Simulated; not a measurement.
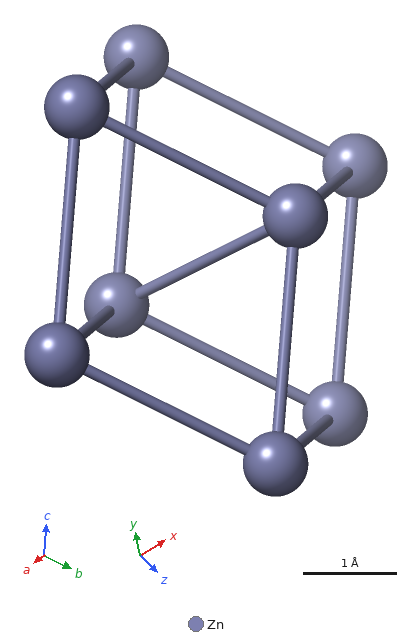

Crystalline Zn (Im-3m): the cell is strained along x alone, with the atoms kept at their fractional coordinates. x, y and z are the Cartesian axes of the input. The picture shows the reference cell. The picture is a ball-and-stick view of the cell of the calculation, seen slightly off an axis.

Computed with DFT PBE, scalar-relativistic, plane waves, PAW. Settings: plane-wave cutoff 420 eV; k-point mesh 22 × 22 × 22; occupations gaussian; smearing width 0.15 eV; no spin polarisation. Energies (free energies at the smearing named) are counted from the cell as listed in its source, which wasn't relaxed.

```xyz
1
Lattice="-1.5690 1.5690 1.5690 1.5690 -1.5690 1.5690 1.5690 1.5690 -1.5690" Properties=species:S:1:pos:R:3 pbc="T T T"
Zn    0.0000    0.0000    0.0000
```

What energies does the calculation give (the strain: −0.040, −0.030, −0.020, −0.010, 0.000, 0.010, 0.020, 0.030, 0.035, 0.040)?

Answer.
| strain | ΔE (meV/atom) |
| --- | --- |
| −0.040 | 1.49 |
| −0.030 | 0.66 |
| −0.020 | 0.15 |
| −0.010 | −0.07 |
| 0.000 | 0.00 |
| 0.010 | 0.37 |
| 0.020 | 1.08 |
| 0.030 | 2.20 |
| 0.035 | 2.88 |
| 0.040 | 3.64 |

Of the computed points the lowest is at the strain −0.01, −0.07 meV/atom. At the ends of the scan the energy is 1.49 meV/atom (−0.04) and 3.64 meV/atom (0.04). The curvature at zero strain, (1/V) d²E/dε², is about 32 GPa; it is C₁₁ with clamped ions. The distortion takes the space group from Im-3m to I4/mmm. At the strain −0.04 the cell of the drawing goes a 2.718 → 2.682 Å, b 2.718 → 2.682 Å, c 2.718 → 2.682 Å, α 109.5° → 111.7°, β 109.5° → 108.4°, γ 109.5° → 108.4°.

As a plot:

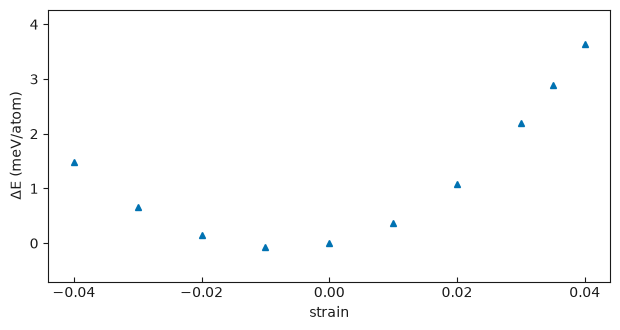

Timing: 9 of the runs behind this (PBE single point) took 3 to 9 s of wall time each (median 7.5 s), on one thread (processor not recorded). The program was a development build.
